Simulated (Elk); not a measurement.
## Ta: 6 runs along one coordinate

System: Ta (Im-3m, 1 atom in the cell).
Method: Kohn-Sham DFT of a periodic cell, PBEsol, APW+lo converged, no spin polarisation (Elk 11.2.3 (patched build)).

The 6 runs differ only in the geometry, by an even scaling of the cell at fixed fractional positions. The structure derives from an entry of the Crystallography Open Database.

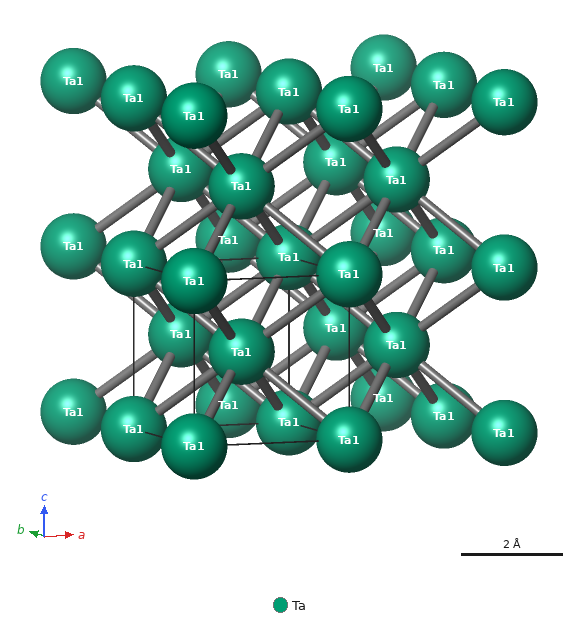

Figure 1. The structure of run 4 (ball-and-stick view of the cell 2 times as large as that of the calculation, set on its symmetry axes, repeated 2 × 2 × 2, seen slightly off an axis; atoms are numbered from 1 in the order of the input). An atom can appear more than once, as a periodic image.

**Input of run 4**
```
tasks
  0

xctype
  22

rgkmax
  10.0

gmaxvr
  20.0

lmaxapw
  10

lmaxo
  8

nrmtscf
  1.5

nxlo
  2

lorbcnd
  .true.

nempty
  8

epspot
  1e-06

epsengy
  1e-05

maxscl
  120

stype
  3

swidth
  0.001837466

tforce
  .true.

sppath
  './'

avec
  -3.14113290133 3.14113290133 3.14113290133
  3.14113290133 -3.14113290133 3.14113290133
  3.14113290133 3.14113290133 -3.14113290133

atoms
  1
  'Ta.in'
  1
  0.0000000000 0.0000000000 0.0000000000   0.000 0.000 0.000

ngridk
  11 11 11
```

Command:
```bash
OMP_NUM_THREADS=2 elk
```

Run 3 has the same physical settings and fractional positions; its lattice vectors (Å) are:
```
  -1.640197    1.640197    1.640197
   1.640197   -1.640197    1.640197
   1.640197    1.640197   -1.640197
```

**Results, with one run withheld**

| run | volume per atom (Å³) | free energy per atom, from the lowest run given (meV) |
| --- | --- | --- |
| 1 | 16.930 | 15.05 |
| 2 | 17.290 | 0.00 |
| 3 | 17.650 | ? |
| 4 | 18.371 | 15.30 |
| 5 | 18.731 | 37.02 |
| 6 | 19.091 | 65.84 |

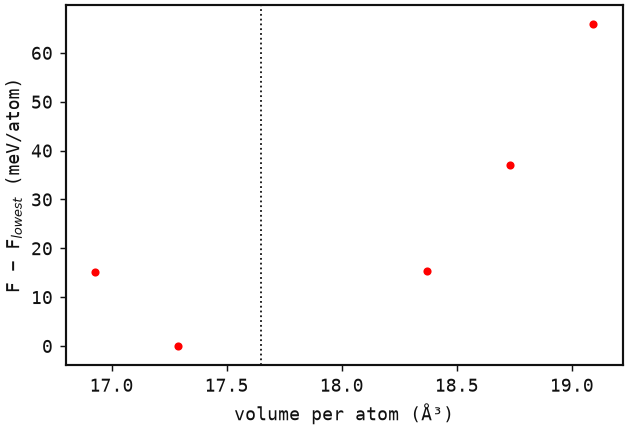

Figure 2. Free energy per atom of the runs given; the dotted line marks run 3.

Estimate the energy of run 3 from the others.

A cubic polynomial in V^(−2/3) (the Birch–Murnaghan form), fitted to the 5 runs given, misses them by at most 0.05 meV per atom. With x = V^(−2/3) − 0.14533 Å⁻², it reads F = 2.3018 − 5601.9 x + 1.1907e+06 x² + 1.616e+06 x³ (meV per atom). At run 3 it gives −4.24 meV per atom, and the run itself gives −4.19. The fit has its minimum at 17.622 Å³ per atom, where V d²F/dV² gives 212 GPa: the bulk modulus at this level, since symmetry fixes the shape and the positions.

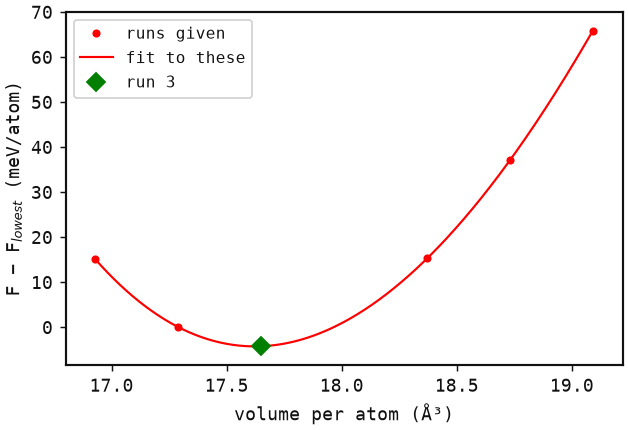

Figure 3. The fit and the withheld run.

**End of the output (run 3)**
```
[...]
 Madelung                    :     -19508.593962625
 xc potential                :     -412.15799392297
 exchange                    :     -307.99887784667
 correlation                 :     -4.9548562374934
 electron entropic           :    -0.25759082466336E-03
 total energy                :     -15621.478977317



Charges :
 core                        :    46.00000000
 valence                     :    27.00000000
 interstitial                :    1.969951173
 muffin-tins (core leakage)
  species : 1 (Ta)
   atom 1                    :    71.03004883     (  0.3966289697E-06)
 total in muffin-tins        :    71.03004883
 total calculated charge     :    73.00008253
 total charge                :    73.00000000
 error                       :   0.8253111274E-04

┌──────────────────────────────┐
│ Self-consistent loop stopped │
└──────────────────────────────┘

Wrote STATE.OUT

Warning : forces can be off the total's slope at a low rgkmax or by a GGA

Forces :
 species :    1 (Ta)
  atom :    1
   Hellmann-Feynman          :     0.00000000   -0.00000000   -0.00000000
   IBS                       :     0.00000000    0.00000000    0.00000000
   total force               :     0.00000000    0.00000000    0.00000000
   total magnitude           :     0.00000000
```

Warnings of the run: forces can be off the total's slope: 2 to 8 per cent in diamond at rgkmax 7 and under, 4e-4 Ha/bohr in iron by PBE: check them with a larger rgkmax. Spin–orbit coupling is left out, which matters for Ta.

Run times: 6 timed runs behind this (PBEsol equation of state) took 16 to 17 s of wall time each (median 16 s), on 2 threads of Arm Neoverse V2. The hosts were shared with other jobs, which can slow a run.
